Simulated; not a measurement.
The input:

```yaml
crystal:
  lattice:
    - [-3.5115, 3.5115, 3.11525]
    - [3.5115, -3.5115, 3.11525]
    - [3.5115, 3.5115, -3.11525]
  atoms:
    - { symbol: Lu, position: [0.0, 0.0, 0.0] }
    - { symbol: Lu, position: [0.75, 0.25, 0.5] }
    - { symbol: V, position: [0.25, 0.75, 0.5], spin: 2.0 }
    - { symbol: V, position: [0.5, 0.5, 0.0], spin: 2.0 }
    - { symbol: O, position: [0.6711, 0.8573, 0.1862] }
    - { symbol: O, position: [0.6073, 0.9211, 0.6862] }
    - { symbol: O, position: [0.6711, 0.4849, 0.8138] }
    - { symbol: O, position: [0.2349, 0.9211, 0.3138] }
    - { symbol: O, position: [0.0789, 0.7651, 0.6862] }
    - { symbol: O, position: [0.1427, 0.3289, 0.8138] }
    - { symbol: O, position: [0.0789, 0.3927, 0.3138] }
    - { symbol: O, position: [0.5151, 0.3289, 0.1862] }
hamiltonian:
  xc: pbesol
  pseudopotentials: { kind: paw }
magnetization:
  spin_polarized: true
kpoints:
  mp_grid: { grid: [6, 6, 6] }
  band_path:
    path:
      - [[0.0, 0.0, 0.0], [0.0, 0.0, 0.5], [-0.5, 0.5, 0.5], [0.0, 0.0, 0.0], [0.4467616576, 0.4467616576, -0.4467616576], [0.25, 0.25, 0.25], [0.0, 0.5, 0.0], [-0.4467616576, 0.5532383424, 0.4467616576], [-0.5, 0.5, 0.5]]
      - [[0.0, 0.0, 0.5], [0.25, 0.25, 0.25]]
    npoints: 10
scf:
  occupations: { method: fermi_dirac, width: 0.05 }
  n_extra_bands: 30
output:
  forces: true
  stress: true
  eigenvalues: true
  fatbands: true
```

System: LuVO₄, space group I4_1/amd (No. 141), 12 atoms in the primitive cell.

Computed with an electronic-structure code: PBEsol, built-in PAW, collinear spin, ferromagnetic start that ends with little or no moment, no spin-orbit coupling, 6×6×6 k mesh, 420 eV cutoff, Fermi-Dirac smearing of 0.05 eV.

Predict the main features of the band structure and density of states. The path is Γ–X–M–Γ–Z–P–N–Z1–M|X–P.

The bands leave a gap. The gap along this path is 3.04 eV and direct: both edges lie at Γ. The top valence level at Γ is a single band, not degenerate (spin aside). The top valence band spans 0.5 eV and the lowest conduction band 0.9 eV. The direct gaps are 4.20 eV at P, 4.01 eV at N and 4.22 eV at Z1.

Spin-orbit coupling is left out, which matters for Lu. The PAW data sets were made with another functional. LDA, GGA and most meta-GGA functionals understate gaps. Semilocal functionals put the filled 4f levels of Lu too high. In reduced coordinates of the cell that was run, X is (0, 0, 0.5), M is (−0.5, 0.5, 0.5), Z is (0.447, 0.447, −0.447), P is (0.25, 0.25, 0.25), N is (0, 0.5, 0) and Z1 is (−0.447, 0.553, 0.447).

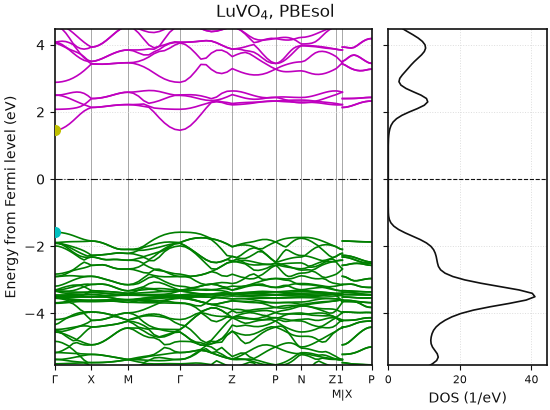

Band structure and density of states. Energies are counted from the Fermi level. The DOS curve is built from the levels of the k mesh with Gaussians 0.55 eV wide, which also blur the band edges; ripples of that width can come from the mesh.

Timing: the PBEsol band structure behind this (12 atoms in its input) needed 74 s of wall time on 4 threads of Arm Neoverse V2, with a peak memory of 1.4 GiB. The command was `dft run input.yaml --threads 4 --pin off --max-ram 11264MiB --backend cpu --events-out ev --progress --plain --runs-dir out`. The host was shared, and the program was a development build.
